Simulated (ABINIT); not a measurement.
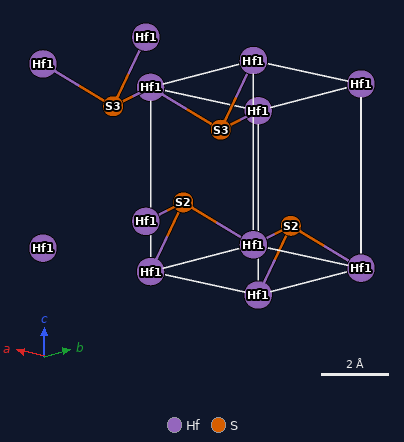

**Figure 1.** The structure (ball-and-stick view of the cell of the calculation, repeated 2 × 1 × 1, seen at an oblique angle; atoms are numbered from 1 in the order of the input). An atom can appear more than once, as a periodic image. Near neighbours in the periodic cell (some may lie outside the picture): Hf has 6 S at 2.54 Å; S has 3 Hf at 2.54 Å.

Run report: HfS2, dielectric calculation (part 1 of 3)

- system: HfS2 (P-3m1, 3 atoms in the cell)
- method: Kohn-Sham DFT of a periodic cell, PBE, PseudoDojo NC SR PBE v0.4.1 standard, no spin polarisation (ABINIT 10.8.3)

The structure derives from a Materials Project entry.

**Output**
```
.Version 10.8.3 of ABINIT
 DATASET    1 : space group P-3 m 1 (#164); Bravais hP (primitive hexag.)
================================================================================
 Values of the parameters that define the memory need for DATASET  1.
     intxc =       0    ionmov =       0      iscf =       7    lmnmax =       8
     lnmax =       8     mgfft =      54  mpssoang =       4    mqgrid =    3001
     natom =       3  nloc_mem =       1    nspden =       1   nspinor =       1
    nsppol =       1      nsym =      12    n1xccc =    2501    ntypat =       2
    occopt =       1   xclevel =       2
       mpw =        2991          nfft =       55296          nkpt =          20
================================================================================
================================================================================

 DATASET    2 : space group P-3 m 1 (#164); Bravais hP (primitive hexag.)
================================================================================
 Values of the parameters that define the memory need for DATASET  2 (RF).
     intxc =       0      iscf =      -3    lmnmax =       8     lnmax =       8
     mgfft =      54  mpssoang =       4    mqgrid =    3001     natom =       3
  nloc_mem =       1    nspden =       1   nspinor =       1    nsppol =       1
      nsym =      12    n1xccc =    2501    ntypat =       2    occopt =       1
   xclevel =       2
      nfft =       55296          nkpt =          72
================================================================================
================================================================================

 DATASET    3 : space group P-3 m 1 (#164); Bravais hP (primitive hexag.)
================================================================================
 Values of the parameters that define the memory need for DATASET  3 (RF).
     intxc =       0      iscf =       7    lmnmax =       8     lnmax =       8
     mgfft =      54  mpssoang =       4    mqgrid =    3001     natom =       3
  nloc_mem =       1    nspden =       1   nspinor =       1    nsppol =       1
      nsym =      12    n1xccc =    2501    ntypat =       2    occopt =       1
   xclevel =       2
      nfft =       55296          nkpt =          72
================================================================================
================================================================================

--------------------------------------------------------------------------------
------------- Echo of variables that govern the present computation ------------
--------------------------------------------------------------------------------
 -outvars: echo values of preprocessed input variables --------
            acell      6.8779684858E+00  6.8779684858E+00  1.1443354599E+01 Bohr
              amu      1.78490000E+02  3.20660000E+01
           diemac      6.00000000E+00
             ecut      2.60000000E+01 Hartree
           getddk1          0
           getddk2          0
           getddk3          2
           getwfk1          0
           getwfk2          1
           getwfk3          1
             iscf1          7
             iscf2         -3
             iscf3          7
              ixc          11
           jdtset        1    2    3
                       outvar_i_n : Printing only first  50 k-points.
           kptopt1          1
           kptopt2          2
           kptopt3          2
         kptrlatt        6    0    0      0    6    0      0    0    4
          kptrlen      4.12678109E+01
            natom           3
            nband1         12
            nband2         12
            nband3         12
           ndtset           3
            ngfft          32      32      54
             nkpt1         20
             nkpt2         72
             nkpt3         72
             nqpt1          0
             nqpt2          1
             nqpt3          1
            nstep          80
             nsym          12
           ntypat           2
        optdriver1          0
        optdriver2          1
        optdriver3          1
           prtden           0
        prtebands           0
           prteig           0
            prtwf1          1
            prtwf2          1
            prtwf3          0
           rfelfd1          0
           rfelfd2          2
           rfelfd3          3
            rprim      1.0000000000E+00  0.0000000000E+00  0.0000000000E+00
                      -5.0000000000E-01  8.6602540380E-01  0.0000000000E+00
                       0.0000000000E+00  0.0000000000E+00  1.0000000000E+00
           shiftk      0.00000000E+00  0.00000000E+00  5.00000000E-01
          spgroup         164
           tolvrs1     1.00000000E-15
           tolvrs2     0.00000000E+00
           tolvrs3     1.00000000E-08
           tolwfr1     0.00000000E+00
           tolwfr2     1.00000000E-18
           tolwfr3     0.00000000E+00
            typat      1  2  2
                       outvars : Printing only first  50 k-points.
           xangst      0.0000000000E+00  0.0000000000E+00  0.0000000000E+00
                      -6.7347316197E-17  2.1013610927E+00  1.4294031062E+00
                       1.8198320888E+00  1.0506805463E+00  4.6261593597E+00
            xcart      0.0000000000E+00  0.0000000000E+00  0.0000000000E+00
                      -1.2726798293E-16  3.9709969568E+00  2.7011803942E+00
                       3.4389842429E+00  1.9854984784E+00  8.7421742047E+00
             xred      0.0000000000E+00  0.0000000000E+00  0.0000000000E+00
                       3.3333333333E-01  6.6666666667E-01  2.3604795000E-01
                       6.6666666667E-01  3.3333333333E-01  7.6395205000E-01
            znucl       72.00000   16.00000

================================================================================

 chkinp: Checking input parameters for consistency, jdtset=   1.

 chkinp: Checking input parameters for consistency, jdtset=   2.

 chkinp: Checking input parameters for consistency, jdtset=   3.

================================================================================
== DATASET  1 ==================================================================

--- !DatasetInfo
iteration_state: {dtset: 1, }
dimensions: {natom: 3, nkpt: 20, mband: 12, nsppol: 1, nspinor: 1, nspden: 1, mpw: 2991, }
cutoff_energies: {ecut:  26.0, pawecutdg:  -1.0, }
electrons: {nelect:   2.40000000E+01, charge:   0.00000000E+00, occopt:   1.00000000E+00, tsmear:   1.00000000E-02, }
meta: {optdriver: 0, ionmov: 0, optcell: 0, iscf: 7, paral_kgb: 0, }
...

 Exchange-correlation functional for the present dataset will be:
  GGA: Perdew-Burke-Ernzerhof functional - ixc=11
  J.P.Perdew, K.Burke, M.Ernzerhof, PRL 77, 3865 (1996)

 Real(R)+Recip(G) space primitive vectors, cartesian coordinates (Bohr,Bohr^-1):
 R(1)=  6.8779685  0.0000000  0.0000000  G(1)=  0.1453918  0.0839420  0.0000000
 R(2)= -3.4389842  5.9564954  0.0000000  G(2)=  0.0000000  0.1678840  0.0000000
 R(3)=  0.0000000  0.0000000 11.4433546  G(3)=  0.0000000  0.0000000  0.0873870
 Unit cell volume ucvol=  4.6881808E+02 bohr^3
 Angles (23,13,12)=  9.00000000E+01  9.00000000E+01  1.20000000E+02 degrees

 getcut: wavevector=  0.0000  0.0000  0.0000  ngfft=  32  32  54
         ecut(hartree)=     26.000   => boxcut(ratio)=   2.02693

--- Pseudopotential description ------------------------------------------------
- pspini: atom type   1  psp file is ./Hf.upf
  72.00000  12.00000  171031                  znucl, zion, pspdat
12 -101130 3 -1 1656                          pspcod,pspxc,lmax,lloc,mmax
     nproj     2     2     2     2

- pspini: atom type   2  psp file is ./S.upf
  16.00000   6.00000  171031                  znucl, zion, pspdat
12 -101130 2 -1 1146                          pspcod,pspxc,lmax,lloc,mmax
     nproj     2     2     2     0

   9.59537354E+02                                ecore*ucvol(ha*bohr**3)
--------------------------------------------------------------------------------

================================================================================

--- !BeginCycle
iteration_state: {dtset: 1, }
solver: {iscf: 7, nstep: 80, nline: 4, wfoptalg: 0, }
tolerances: {tolvrs: 1.00E-15, }
...

     iter   Etot(hartree)      deltaE(h)  residm     vres2
 ETOT  1  -78.570043296896    -7.857E+01 3.989E-02 1.846E+02
 ETOT  2  -78.595333346923    -2.529E-02 8.074E-04 3.651E+02
 ETOT  3  -78.659030224232    -6.370E-02 6.209E-04 4.759E+00
 ETOT  4  -78.659791417934    -7.612E-04 3.053E-05 6.394E-02
 ETOT  5  -78.659810495111    -1.908E-05 6.570E-06 2.077E-02
 ETOT  6  -78.659814174546    -3.679E-06 3.184E-07 1.302E-04
 ETOT  7  -78.659814294075    -1.195E-07 1.051E-07 1.109E-05
 ETOT  8  -78.659814306960    -1.289E-08 4.493E-09 9.343E-06
 ETOT  9  -78.659814309157    -2.197E-09 1.290E-09 1.717E-07
 ETOT 10  -78.659814309332    -1.750E-10 9.066E-11 1.978E-08
 ETOT 11  -78.659814309357    -2.510E-11 2.248E-11 5.514E-09
 ETOT 12  -78.659814309360    -2.188E-12 1.713E-12 2.784E-11
 ETOT 13  -78.659814309360    -8.100E-13 4.258E-13 1.647E-10
 ETOT 14  -78.659814309361    -7.390E-13 3.701E-14 1.965E-12
 ETOT 15  -78.659814309361     2.416E-13 9.792E-15 2.102E-13
 ETOT 16  -78.659814309360     8.100E-13 7.573E-16 4.263E-15
 ETOT 17  -78.659814309362    -1.549E-12 2.003E-16 2.104E-15
 ETOT 18  -78.659814309360     1.592E-12 1.551E-17 1.582E-15
 ETOT 19  -78.659814309360    -1.421E-13 3.993E-18 3.651E-18

 At SCF step   19       vres2   =  3.65E-18 < tolvrs=  1.00E-15 =>converged.

 Cartesian components of stress tensor (hartree/bohr^3)
  sigma(1 1)= -4.99353655E-05  sigma(3 2)=  0.00000000E+00
  sigma(2 2)= -4.99353657E-05  sigma(3 1)=  0.00000000E+00
  sigma(3 3)= -7.27058319E-05  sigma(2 1)=  0.00000000E+00

--- !ResultsGS
iteration_state: {dtset: 1, }
comment   : Summary of ground state results
lattice_vectors:
- [  6.8779685,   0.0000000,   0.0000000, ]
- [ -3.4389842,   5.9564954,   0.0000000, ]
- [  0.0000000,   0.0000000,  11.4433546, ]
lattice_lengths: [   6.87797,    6.87797,   11.44335, ]
lattice_angles: [ 90.000,  90.000, 120.000, ] # degrees, (23, 13, 12)
lattice_volume:   4.6881808E+02
convergence: {deltae: -1.421E-13, res2:  3.651E-18, residm:  3.993E-18, diffor: null, }
etotal    :  -7.86598143E+01
entropy   :   0.00000000E+00
fermie    :   1.59780762E-01
cartesian_stress_tensor: # hartree/bohr^3
- [ -4.99353655E-05,   0.00000000E+00,   0.00000000E+00, ]
- [  0.00000000E+00,  -4.99353657E-05,   0.00000000E+00, ]
- [  0.00000000E+00,   0.00000000E+00,  -7.27058319E-05, ]
pressure_GPa:   1.6925E+00
xred      :
- [  0.0000E+00,   0.0000E+00,   0.0000E+00, Hf]
- [  3.3333E-01,   6.6667E-01,   2.3605E-01,  S]
- [  6.6667E-01,   3.3333E-01,   7.6395E-01,  S]
cartesian_forces: # hartree/bohr
- [  1.04396920E-28,   1.80820770E-28,  -0.00000000E+00, ]
- [ -2.08793840E-28,  -3.61641539E-28,   3.67398853E-03, ]
- [  1.04396920E-28,   1.80820770E-28,  -3.67398853E-03, ]
force_length_stats: {min:   2.08793840E-28, max:   3.67398853E-03, mean:   2.44932569E-03, }
...

 Integrated electronic density in atomic spheres:
 ------------------------------------------------
 Atom  Sphere_radius  Integrated_density
    1        2.00000          8.32598800
    2        2.00000          3.95916455
    3        2.00000          3.95916455
================================================================================

 ----iterations are completed or convergence reached----

 Mean square residual over all n,k,spin=   42.258E-21; max=  39.933E-19
 reduced coordinates (array xred) for    3 atoms
       0.000000000000      0.000000000000      0.000000000000
       0.333333333333      0.666666666667      0.236047950000
       0.666666666667      0.333333333333      0.763952050000
 rms dE/dt=  1.9819E-02; max dE/dt=  4.2043E-02; dE/dt below (all hartree)
    1       0.000000000000      0.000000000000      0.000000000000
    2       0.000000000000      0.000000000000     -0.042042753571
    3       0.000000000000      0.000000000000      0.042042753571

 cartesian coordinates (angstrom) at end:
    1      0.00000000000000     0.00000000000000     0.00000000000000
    2     -0.00000000000000     2.10136109269176     1.42940310617541
    3      1.81983208876259     1.05068054634588     4.62615935973634

 cartesian forces (hartree/bohr) at end:
    1      0.00000000000000     0.00000000000000    -0.00000000000000
    2     -0.00000000000000    -0.00000000000000     0.00367398853265
    3      0.00000000000000     0.00000000000000    -0.00367398853265
 frms,max,avg= 1.7319348E-03 3.6739885E-03   0.000E+00  0.000E+00  0.000E+00 h/b

 cartesian forces (eV/Angstrom) at end:
    1      0.00000000000000     0.00000000000000    -0.00000000000000
    2     -0.00000000000000    -0.00000000000000     0.18892408636111
    3      0.00000000000000     0.00000000000000    -0.18892408636111
 frms,max,avg= 8.9059668E-02 1.8892409E-01   0.000E+00  0.000E+00  0.000E+00 e/A
 length scales=  6.877968485800  6.877968485800 11.443354598900 bohr
              =  3.639664177525  3.639664177525  6.055562465912 angstroms
 Fermi (or HOMO) energy (hartree) =   0.15978   Average Vxc (hartree)=  -0.35348
 Eigenvalues (hartree) for nkpt=  20  k points:
 kpt#   1, nband= 12, wtk=  0.01389, kpt=  0.0000  0.0000  0.1250 (reduced coord)
  -2.11691   -0.96468   -0.96060   -0.96060   -0.31488   -0.25621   -0.00129    0.06080
   0.06080    0.15122    0.15978    0.15978
 prteigrs : prtvol=0 or 1, do not print more k-points.

--- !EnergyTerms
iteration_state     : {dtset: 1, }
comment             : Components of total free energy in Hartree
kinetic             :  2.21199471314728E+01
hartree             :  1.85242983074291E+01
xc                  : -2.06278017590822E+01
Ewald energy        : -4.65583702363264E+01
psp_core            :  2.04671576840321E+00
local_psp           : -5.99425642162118E+01
non_local_psp       :  5.77796069495512E+00
total_energy        : -7.86598143093602E+01
total_energy_eV     : -2.14044258920914E+03
band_energy         : -1.02172548667992E+01
...

 Cartesian components of stress tensor (hartree/bohr^3)
  sigma(1 1)= -4.99353655E-05  sigma(3 2)=  0.00000000E+00
  sigma(2 2)= -4.99353657E-05  sigma(3 1)=  0.00000000E+00
  sigma(3 3)= -7.27058319E-05  sigma(2 1)=  0.00000000E+00

-Cartesian components of stress tensor (GPa)         [Pressure=  1.6925E+00 GPa]
- sigma(1 1)= -1.46914918E+00  sigma(3 2)=  0.00000000E+00
- sigma(2 2)= -1.46914918E+00  sigma(3 1)=  0.00000000E+00
- sigma(3 3)= -2.13907942E+00  sigma(2 1)=  0.00000000E+00

================================================================================
== DATASET  2 ==================================================================

--- !DatasetInfo
iteration_state: {dtset: 2, }
dimensions: {natom: 3, nkpt: 72, mband: 12, nsppol: 1, nspinor: 1, nspden: 1, mpw: 2991, }
cutoff_energies: {ecut:  26.0, pawecutdg:  -1.0, }
electrons: {nelect:   2.40000000E+01, charge:   0.00000000E+00, occopt:   1.00000000E+00, tsmear:   1.00000000E-02, }
meta: {optdriver: 1, rfelfd: 2, }
...

 mkfilename : getwfk/=0, take file _WFK from output of DATASET   1.

 Exchange-correlation functional for the present dataset will be:
  GGA: Perdew-Burke-Ernzerhof functional - ixc=11
  J.P.Perdew, K.Burke, M.Ernzerhof, PRL 77, 3865 (1996)

 Real(R)+Recip(G) space primitive vectors, cartesian coordinates (Bohr,Bohr^-1):
 R(1)=  6.8779685  0.0000000  0.0000000  G(1)=  0.1453918  0.0839420  0.0000000
 R(2)= -3.4389842  5.9564954  0.0000000  G(2)=  0.0000000  0.1678840  0.0000000
 R(3)=  0.0000000  0.0000000 11.4433546  G(3)=  0.0000000  0.0000000  0.0873870
 Unit cell volume ucvol=  4.6881808E+02 bohr^3
 Angles (23,13,12)=  9.00000000E+01  9.00000000E+01  1.20000000E+02 degrees
 setup1 : take into account q-point for computing boxcut.

 getcut: wavevector=  0.0000  0.0000  0.0000  ngfft=  32  32  54
         ecut(hartree)=     26.000   => boxcut(ratio)=   2.02693
--------------------------------------------------------------------------------

 ==>  initialize data related to q vector <==

 The list of irreducible perturbations for this q vector is:
    1)    idir= 1    ipert=   4
    2)    idir= 2    ipert=   4
    3)    idir= 3    ipert=   4

================================================================================

--------------------------------------------------------------------------------
 Perturbation wavevector (in red.coord.)   0.000000  0.000000  0.000000
 Perturbation : derivative vs k along direction   1
 The set of symmetries contains only one element for this perturbation.
 symkpt : not enough symmetry to change the number of k points.

--------------------------------------------------------------------------------

--------------------------------------------------------------------------------

 Initialisation of the first-order wave-functions :
  ireadwf=   0

--- !BeginCycle
iteration_state: {dtset: 2, }
solver: {iscf: -3, nstep: 80, nline: 4, wfoptalg: 0, }
tolerances: {tolwfr: 1.00E-18, }
...
```
